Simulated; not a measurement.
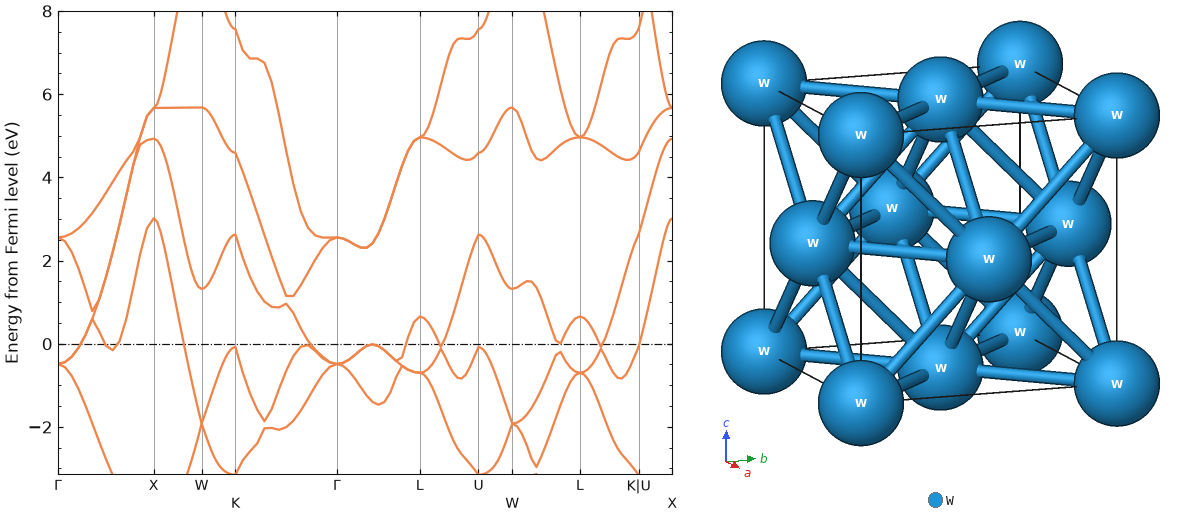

Band structure, beside the structure. Energies are counted from the Fermi level.

System: fcc W, space group Fm-3m, 1 atom in the primitive cell.

```cif
data_structure
_symmetry_space_group_name_H-M 'P 1'
_symmetry_Int_Tables_number 1
_cell_length_a 2.8709
_cell_length_b 2.8709
_cell_length_c 2.8709
_cell_angle_alpha 60.000
_cell_angle_beta 60.000
_cell_angle_gamma 60.000
_cell_volume 16.73
loop_
_atom_site_label
_atom_site_type_symbol
_atom_site_fract_x
_atom_site_fract_y
_atom_site_fract_z
_atom_site_occupancy
W1 W 0.00000 0.00000 0.00000 1
```

Computed with an electronic-structure code: PBE, built-in PAW, no spin polarisation, no spin-orbit coupling, 8×8×8 k mesh, 420 eV cutoff, Fermi-Dirac smearing of 0.05 eV.

**Is there a gap at the Fermi level?**

A metal: bands cross the Fermi level along this path.

**Which levels at K lie nearest to the Fermi level?**

At K the nearest levels lie 0.08 eV below and 2.62 eV above the Fermi level.

Spin-orbit coupling is left out, which matters for W. The k mesh is thin for a metal, so its Fermi level is uncertain. The cell is at −4 GPa in this functional. This isn't the form of W at room conditions, which is bcc. Bands are joined in order of energy, so crossings between the computed points show as kinks or gaps.

The PBE band structure behind this took 0.66 s of wall time on 2 threads of Arm Neoverse V2, with a peak memory of 0.25 GiB. Launch command: `dft run input.yaml --threads 2 --pin off --max-ram 5632MiB --backend cpu --events-out ev --progress --plain --runs-dir out`. The host was shared, so the time is rough. The program was a development build.
